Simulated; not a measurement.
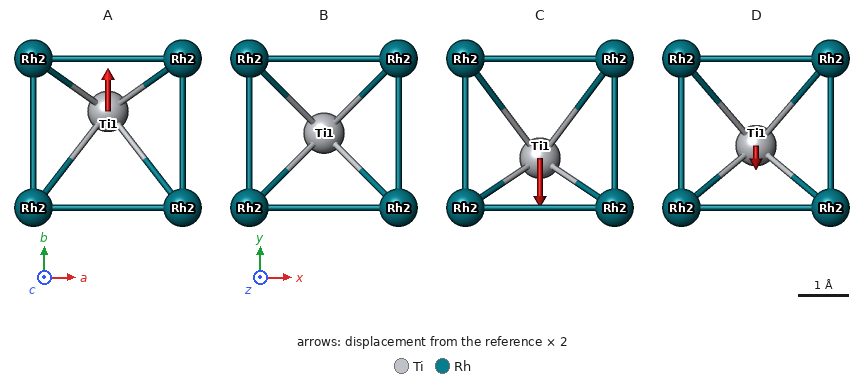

Crystalline TiRh (P4/mmm): the whole Ti sublattice is shifted rigidly, along Cartesian [0 1 0], all else fixed. The picture is a ball-and-stick view of the cell of the calculation, seen along the c axis. Red arrows: displacements from the reference.

Level of theory: DFT PBEsol, scalar-relativistic, plane waves, PAW. Set-up: plane-wave cutoff 420 eV; k-point mesh 16 × 16 × 14; occupations gaussian; smearing width 0.15 eV; no spin polarisation. Energies (free energies at the smearing named) are counted from the cell as listed in its source, which wasn't relaxed.

Order these geometries by energy, lowest first.

Answer. Lowest first: B (the displacement 0.00 Å, 0 meV/cell), D (the displacement −0.25 Å, 106 meV/cell), A (the displacement 0.4375 Å, 291 meV/cell), C (the displacement −0.50 Å, 374 meV/cell). Over the whole scan: the lowest computed point lies at the displacement 0.00 Å (0 meV/cell). At the ends of the scan the energy is 374 meV/cell (−0.50 Å) and 374 meV/cell (0.50 Å). The curvature at zero is about 3.5 eV/Å² per cell. The well is symmetric. At the highest point the shortest interatomic distance is 2.46 Å, against 2.70 Å in the reference. The distortion takes the space group from P4/mmm to Pmm2.

Cost: 9 of the runs behind this (PBEsol single point; inputs of 2 atoms) needed 13 to 31 s of wall time each (median 23 s), on one thread of Arm Neoverse V1 or Arm Neoverse V2. Launch command: `dft run input.yaml --threads 1 --pin off --max-ram 2560MiB --backend cpu --events-out ev --progress --plain --runs-dir out`. The hosts were shared with other jobs. The program was a development build.
